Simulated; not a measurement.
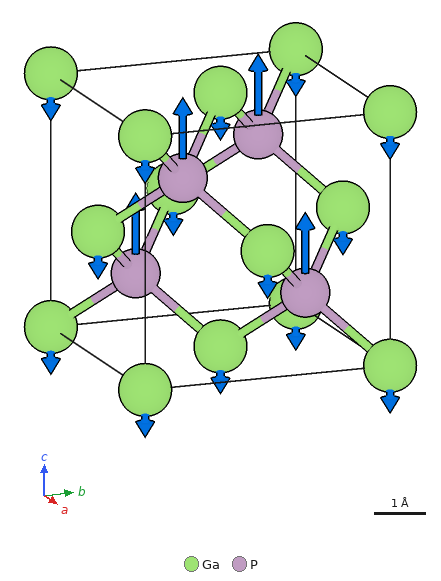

The lowest optical mode of solid GaP relaxed at 20 GPa, space group F-43m (No. 216), at the zone centre. The blue arrows give the relative displacements of the atoms. The picture is a ball-and-stick view of the conventional cell (4 times the calculation's cell), seen slightly off an axis. Lengths and directions refer to the drawn axes.

Method: DFT PBE, scalar-relativistic, plane waves, PAW. Set-up: plane-wave cutoff 420 eV; k-point mesh 10 × 10 × 10; occupations fixed; target pressure 20 GPa; no spin polarisation.

Frequencies are those without the non-analytic (LO–TO) term.

Question: Is this crystal at a minimum with respect to the drawn distortion?

Answer: Yes: this softest mode has a real frequency, and so have all others here. That speaks for this wave vector alone: the rest of the zone isn't judged here. This is the T₂ mode (triply degenerate; one member of the set is drawn) at 426 cm⁻¹, the only optical level, infrared- and Raman-active by symmetry. The P sublattice moves against the Ga sublattice, along c; the kinetic energy is shared as P 69 %, Ga 31 %. Its infrared intensity is 12 (D/Å)²/amu for the set. The value is the transverse one; the longitudinal partner lies at 454 cm⁻¹.

The PBE phonon run behind this needed 75 s of wall time on one thread of AMD EPYC 7R43 (Zen 3), with a peak memory of 0.64 GiB. Launch command: `dft run input.yaml --threads 1 --pin off --max-ram 3072MiB --backend cpu --events-out ev --progress --plain --runs-dir out`. The host was shared, and the program was a development build.
